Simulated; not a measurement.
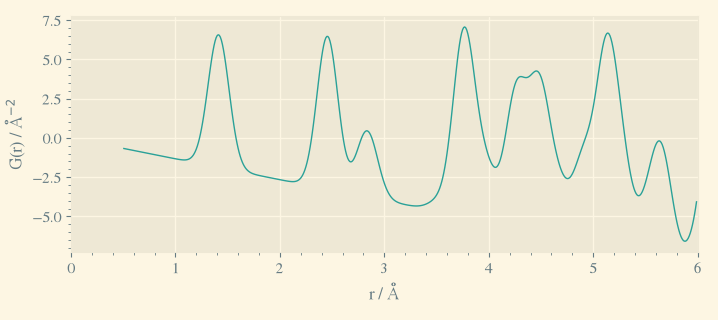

The curve is a calculated neutron PDF: distances of the static structure, each pair weighted by the product of the tabulated coherent neutron scattering lengths (natural isotope mix where the element has one), broadened by Gaussians with σ = 0.10 Å.

Candidate structures:

A. 
```
CELL_PARAMETERS angstrom
2.37303 0.00000 0.00000
0.00000 2.37303 0.00000
0.00000 0.00000 2.37303
ATOMIC_POSITIONS crystal
C 0.00000 0.00000 0.00000
C 0.50000 0.50000 0.50000
```

B. 
```cif
data_structure
_symmetry_space_group_name_H-M 'R-3m:H'
_symmetry_Int_Tables_number 166
_cell_length_a 2.4557
_cell_length_b 2.4557
_cell_length_c 21.7172
_cell_angle_alpha 90.000
_cell_angle_beta 90.000
_cell_angle_gamma 120.000
_cell_volume 113.42
loop_
_atom_site_label
_atom_site_type_symbol
_atom_site_symmetry_multiplicity
_atom_site_Wyckoff_symbol
_atom_site_fract_x
_atom_site_fract_y
_atom_site_fract_z
_atom_site_occupancy
C1 C 6 c 0.66667 0.33333 0.25228 1
C2 C 6 c 0.00000 0.00000 0.25228 1
```

Origins: A, the geometry relaxed with DFT PBE, scalar-relativistic, plane waves, PAW; the starting structure was generated, so it need not be a known form of this composition; B, the end point of a relaxation with the program, DFT r2SCAN, scalar-relativistic, plane waves, PAW.

From which structure was the curve computed?

Answer. Candidate B, C, R-3m (first clear peaks at 1.41 Å (C–C) and 2.46 Å (C–C)). A would give first clear peaks at 2.06 Å (C–C) and 2.36 Å (C–C).

Wall-clock times: PBE cell relaxation, 20 s; r2SCAN cell relaxation (4 atoms), 71 s. They ran on one thread (processor not recorded). Each time covers all that its run computed. The program was a development build.
